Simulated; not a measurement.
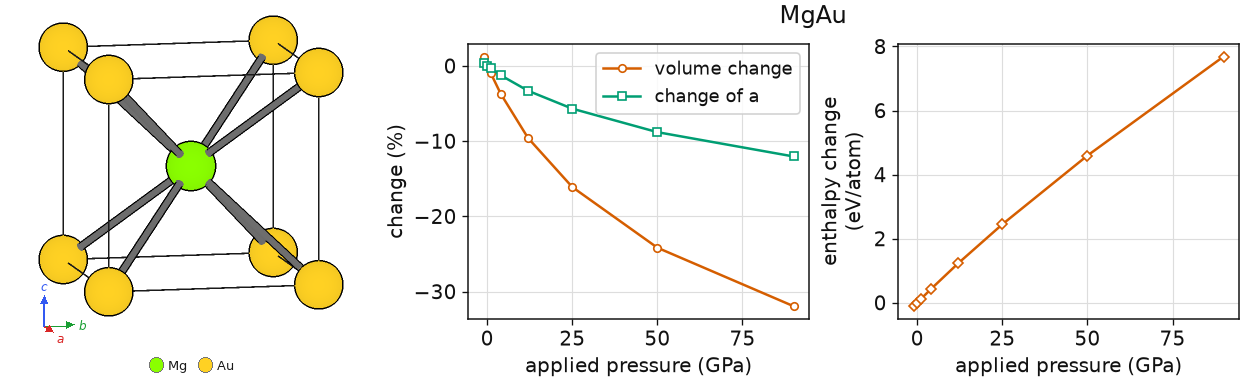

Calculation: volume, enthalpy and cell of a crystal along a series of hydrostatic pressures at zero temperature, keeping its symmetry; changes are against the given cell; the k mesh follows the cell and the gap; plane waves with PAW datasets, Γ-centred k mesh; energies extrapolated to zero smearing. Level: PBEsol, no spin polarisation.

- wave cutoff: 420 eV
- occupations: Gaussian
- k mesh at zero pressure: 14×14×14
- smearing width at zero pressure: 0.1 eV

The given structure:
```cif
data_structure
_symmetry_space_group_name_H-M 'P 1'
_symmetry_Int_Tables_number 1
_cell_length_a 3.2580
_cell_length_b 3.2580
_cell_length_c 3.2580
_cell_angle_alpha 90.000
_cell_angle_beta 90.000
_cell_angle_gamma 90.000
_cell_volume 34.58
loop_
_atom_site_label
_atom_site_type_symbol
_atom_site_fract_x
_atom_site_fract_y
_atom_site_fract_z
_atom_site_occupancy
Mg1 Mg 0.50000 0.50000 0.50000 1
Au1 Au 0.00000 0.00000 0.00000 1
```

Caption: Volume change, change of a and enthalpy change against applied pressure for MgAu, space group Pm-3m (No. 221). The conventional cell is drawn beside the plot.

The change of b equals the change of a; the change of c equals the change of a.

The volume change falls from 1.24 % at applied pressure −1 GPa to −31.94 % at 90 GPa. The change of a falls from 0.41 % at applied pressure −1 GPa to −12.04 % at 90 GPa. The enthalpy change rises from −0.11 eV/atom at applied pressure −1 GPa to 7.68 eV/atom at 90 GPa. The solid is metallic at every point.

Caveats: far from the equilibrium volume.

Input of one of the runs behind the figure:
```
crystal:
  lattice:
    - [3.1457150273, 0.0, 0.0]
    - [0.0, 3.1457150273, 0.0]
    - [0.0, 0.0, 3.1457150273]
  atoms:
    - { symbol: Mg, position: [0.5, 0.5, 0.5] }
    - { symbol: Au, position: [0.0, 0.0, 0.0] }
basis:
  ecutwfc: 420
kpoints:
  mp_grid: { grid: [14, 14, 14] }
hamiltonian:
  xc: pbesol
scf:
  occupations: { method: gaussian, width: 0.1 }
output:
  forces: true
  stress: true
  eigenvalues: true
relax:
  adjacent_minimum: "off"
  f_tol: 0.008
  max_steps: 50
  cell: { stress_tol: 0.08, p_target: 12.0 }
```

Run as:
```bash
dft run input.yaml --threads 1 --pin off --max-ram 2560MiB --backend cpu --events-out ev --progress --plain --runs-dir out
```

Cost: 8 timed runs behind this (inputs of 2 atoms) took 8.8 to 15 s of wall time each (median 14 s), on one thread of Arm Neoverse V1. For example: PBEsol cell relaxation, 14 s. The hosts were shared, and the program was a development build.
